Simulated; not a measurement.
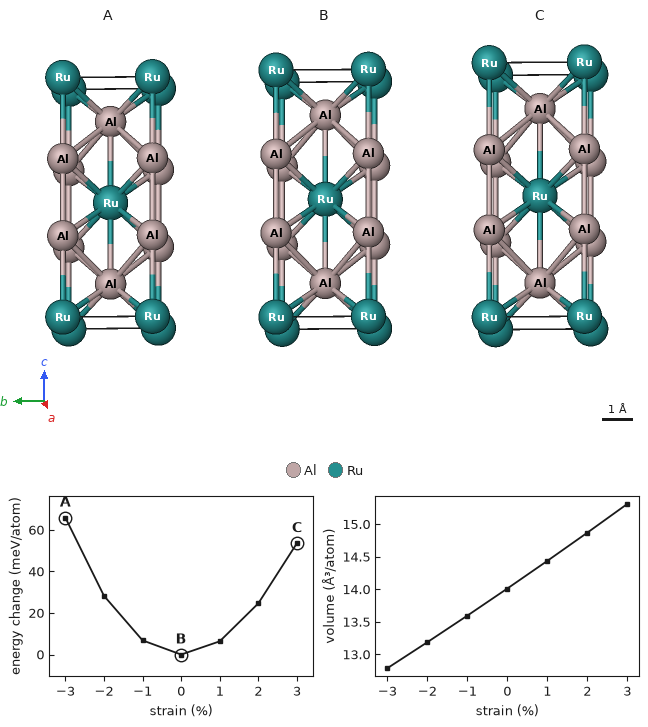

Members of a series of calculations on crystalline Al2Ru (set up in I4/mmm), marked on the first curve. A ball-and-stick model of the cell of the calculation, seen from a free direction.

All numbers below come from an electronic-structure code, DFT PBE, scalar-relativistic, plane waves, PAW. (plane-wave cutoff 420 eV; k-point mesh 12 × 12 × 4; occupations gaussian; smearing width 0.1 eV; no spin polarisation)

> Which kind of strain is it, and how does the structure respond?

Equal strain along all axes, cell held, atoms relaxed. A (strain −3.0 %): energy change 65.9 meV/atom, volume 12.79 Å³ per atom. B (strain 0.0 %): energy change 0.0 meV/atom, volume 14.01 Å³ per atom. C (strain 3.0 %): energy change 53.6 meV/atom, volume 15.31 Å³ per atom. The rest compares A with C. The drawn cell changes as follows: a = b 3.055 → 3.244 Å (+6.2 %), c 8.220 → 8.729 Å (+6.2 %); the volume changes by +19.7 %. Among the bonded contacts that change: Al–Ru 2.787 → 2.990 Å, Al–Al 2.610 → 2.805 Å, Al–Ru 2.533 → 2.674 Å.

Wall-clock times with 6 atoms in the input, where recorded: PBE single point, 4.2 s on one thread of Intel Xeon 6975P-C (Granite Rapids); PBE relaxation (6 runs), 28 to 31 s each on one thread (processor not recorded). Each time covers all that its run computed. Some hosts were shared, and the program was a development build.
